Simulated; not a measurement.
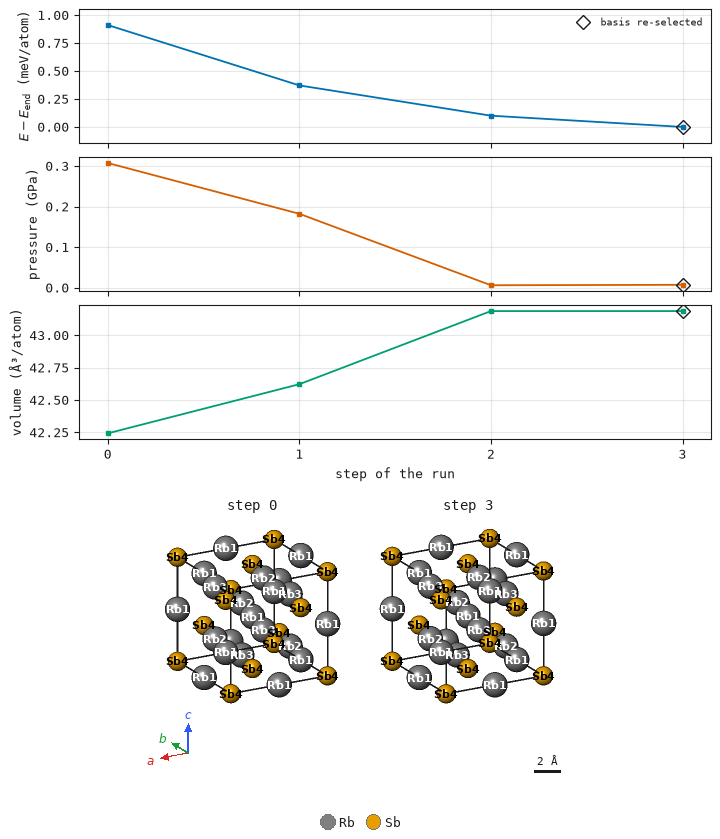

First and last geometry of a relaxation of solid Rb$_{3}$Sb (a generated structure, set up in Fm-3m), with the history of the run. A spheres-only model of the conventional cell (4 times the calculation's cell), seen from a free direction. Lengths and directions refer to the drawn axes.

Case: Li → Rb on all its sites, cell and atoms relaxed.

These are results of DFT r2SCAN, scalar-relativistic, plane waves, PAW, not measurements.

The input:
```yaml
crystal:
  lattice:
    - [0.0, 4.387941044, 4.387941044]
    - [4.387941044, 0.0, 4.387941044]
    - [4.387941044, 4.387941044, 0.0]
  atoms:
    - { symbol: Rb, position: [0.5, 0.5, 0.5] }
    - { symbol: Rb, position: [0.25, 0.25, 0.25] }
    - { symbol: Rb, position: [0.75, 0.75, 0.75] }
    - { symbol: Sb, position: [0.0, 0.0, 0.0] }
basis:
  ecutwfc: 500
kpoints:
  mp_grid: { grid: [6, 6, 6] }
hamiltonian:
  xc: r2scan
scf:
  occupations: { method: gaussian, width: 0.02 }
output:
  forces: true
  stress: true
  eigenvalues: true
relax:
  adjacent_minimum: "off"
  f_tol: 0.01
  max_steps: 60
  cell: { stress_tol: 0.1 }
```

Launched with:
```bash
dft run input.yaml --threads 1 --pin off --max-ram 2560MiB --backend cpu --events-out ev --progress --plain --runs-dir out
```

Question: Read the history and describe the run.

Answer: It converged. After 2 accepted moves (3 points after the start) the energy has fallen by 0.9 meV per atom. All forces vanish by symmetry, so only the cell relaxes. Pressure: 0.31 GPa at the start and 0.01 GPa at the end. At 1 point the geometry stayed and the basis and grid were re-selected for the new cell (energy shift of 0.1 meV per atom at most each time). No atom moves by more than 0.005 Å relative to the cell. The volume changes by +2.2 %, with a = b = c 8.776 → 8.841 Å (+0.7 %). Among the contacts that change: Rb1–Sb4 4.388 → 4.420 Å, Rb2–Sb4 3.800 → 3.828 Å, Rb1–Rb2 3.800 → 3.828 Å. The space group stays Fm-3m (No. 225). Cost: 35 s on 1 thread of Arm Neoverse V2, with other jobs on the host, peak memory 0.91 GiB.

| step | E − E(0), meV/atom | pressure, GPa | volume, Å³/atom | note |
| --- | --- | --- | --- | --- |
| 0 | 0.00 | 0.31 | 42.243 |  |
| 1 | -0.54 | 0.18 | 42.622 |  |
| 2 | -0.81 | 0.01 | 43.187 |  |
| 3 | -0.91 | 0.01 | 43.187 | same geometry, new basis |
